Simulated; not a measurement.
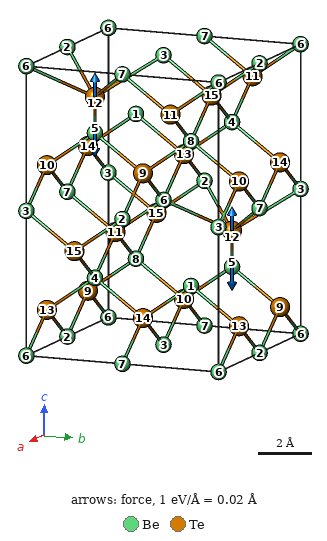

Starting geometry of a defect cell of composition Be$_{8}$Te$_{7}$ (cell charge +2) (started half-way along a vacancy jump, in the symmetry of that start) with the computed forces as blue arrows. The picture is a ball-and-stick view of the conventional cell (2 times the calculation's cell), seen slightly off an axis. Lengths and directions refer to the drawn axes.

Theory: DFT PBEsol, scalar-relativistic, plane waves, PAW. Settings: plane-wave cutoff 420 eV; k-point mesh 4 × 4 × 4; occupations gaussian; smearing width 0.05 eV; no spin polarisation; atoms relaxed in a fixed cell; force threshold 0.02 eV/Å; at most 60 steps.

Q: Is this structure relaxed? If not, where do the atoms go?

A: It isn't relaxed: the largest force vector, on Te atoms, is 47.44 eV/Å. The final displacements follow the starting forces only in part (cosine between the two patterns 0.52). After 7 geometry steps the energy has fallen by 13.528 eV per cell of the calculation. The largest force component goes from 47 to 0.0019 eV/Å. Be5 moves most: 0.72 Å along −c. By element the largest moves are Be 0.72 Å, Te 0.44 Å. The lattice vectors keep their values. Among the contacts that change: Be5–Te12 1.401 → 2.391 Å, Te10–Te12 3.433 → 4.097 Å, Te11–Te15 3.964 → 3.598 Å, Be2–Te12 3.134 → 2.839 Å. Bond angles that change, for instance: Be3–Te10–Be7 109.5° → 132.8°, Be3–Te14–Be7 109.5° → 86.3°, Te11–Be4–Te15 109.5° → 129.0°.

Limits of the set-up: the periodic images lie only 7.9 Å apart, so the values are limited by the cell's size; the cell is charged, on a uniform background, and energies carry no finite-size correction.

Timing: the PBEsol relaxation behind this (15 atoms in its input) took 59 s of wall time on 4 threads of Intel Xeon 6975P-C (Granite Rapids), with a peak memory of 1.1 GiB. The command was `dft run input.yaml --threads 4 --pin off --max-ram 9216MiB --backend cpu --events-out ev --progress --plain --runs-dir out`. The host was shared, and the program was a development build.
